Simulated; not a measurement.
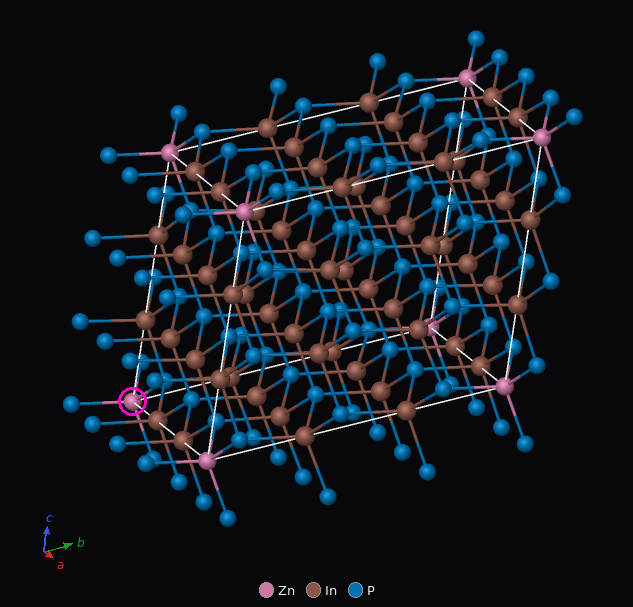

Crystal structure, ball-and-stick style, seen slightly off an axis. The simulation cell is drawn as a box. Atoms outside the box are added where they are bonded to one inside.

Unit-cell dimensions: a = 12.64 Å, b = 12.64 Å, c = 12.64 Å, α = 60.00°, β = 60.00°, γ = 60.00°.

Bond cut-offs: In–P up to 3.24 Å, P–Zn up to 2.98 Å (cut-off distances).

The composition is ZnIn26P27.

Q: What lies around In?

A: Each In has four P in a tetrahedral arrangement at about 2.6 Å.

Q: One atom is circled. What is it, and what surrounds it?

A: It is the only zinc atom in the cell, bonded to four P in a tetrahedral arrangement at about 2.4 Å.

Q: How do the bonded atoms link up through the crystal?

A: The bonds build a three-dimensional framework.

The initial geometry was a structure listed in the Materials Project, repeated into a supercell with a point defect put in. The atoms were relaxed in a fixed cell with the program, DFT PBE, scalar-relativistic, plane waves, PAW.

Timing: the PBE relaxation behind this (54 atoms in its input) took 4.9 min (wall time) on 8 threads of Intel Xeon at 2.5 GHz (Skylake/Cascade Lake), with a peak memory of 15 GiB. The host was shared with other jobs. The program was a development build.
